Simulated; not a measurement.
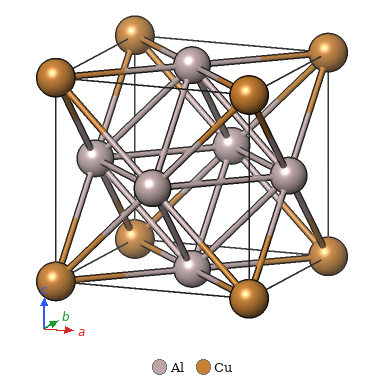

System: Al₃Cu, space group Pm-3m (No. 221). The picture shows the cell.

The given structure:
```
CELL_PARAMETERS angstrom
3.88912 0.00000 0.00000
0.00000 3.88912 0.00000
0.00000 0.00000 3.88912
ATOMIC_POSITIONS crystal
Al 0.00000 0.50000 0.50000
Al 0.50000 0.00000 0.50000
Al 0.50000 0.50000 0.00000
Cu 0.00000 0.00000 0.00000
```

Computed with an electronic-structure code: deformation of a crystal at fixed volume, lengths along the axis scaled against those across it, fractional coordinates fixed, by plane-wave density functional theory with PAW datasets, free energies less that of the undisturbed cell, pressure positive in compression; scalar-relativistic. Level: r2SCAN, no spin polarisation.

- wave cutoff: 500 eV
- k mesh: 14×14×14
- occupations: Gaussian
- smearing width: 0.15 eV
- k shift: (0, 0, 0) (mesh steps)
- start: relaxed
- path: trigonal
- axis direction: (0.5774, 0.5774, 0.5774) (Cartesian unit vector)

What does the calculation give for the energy change and pressure against relative axial ratio? The relative axial ratio takes the values 0.50, 0.71, 1.00, 2.00.

The energy change is 683 meV/atom at relative axial ratio 0.50 and 1638 meV/atom at 2.00; the lowest computed point is at relative axial ratio 1.00 (0 meV/atom), and no other minimum shows among the points. The pressure goes from 21.3 GPa at relative axial ratio 0.50 to 66.8 GPa at 2.00, not monotonically, with a low of 0.0 GPa at 1.00.

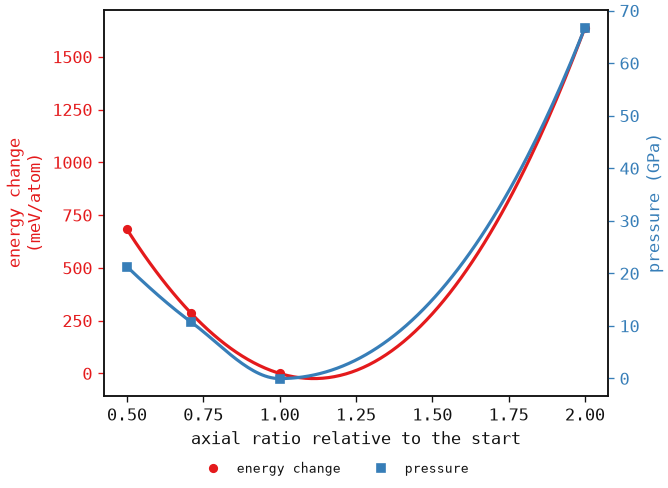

Timing: 4 of the runs behind this (r2SCAN single point; inputs of 4 atoms) took 26 to 98 s of wall time each, on one thread of Intel Xeon at 2.5 GHz (Skylake/Cascade Lake). Launch command: `dft run input.yaml --threads 1 --pin off --max-ram 2560MiB --backend cpu --events-out ev --progress --plain --runs-dir out`. The hosts were shared, and the program was a development build.
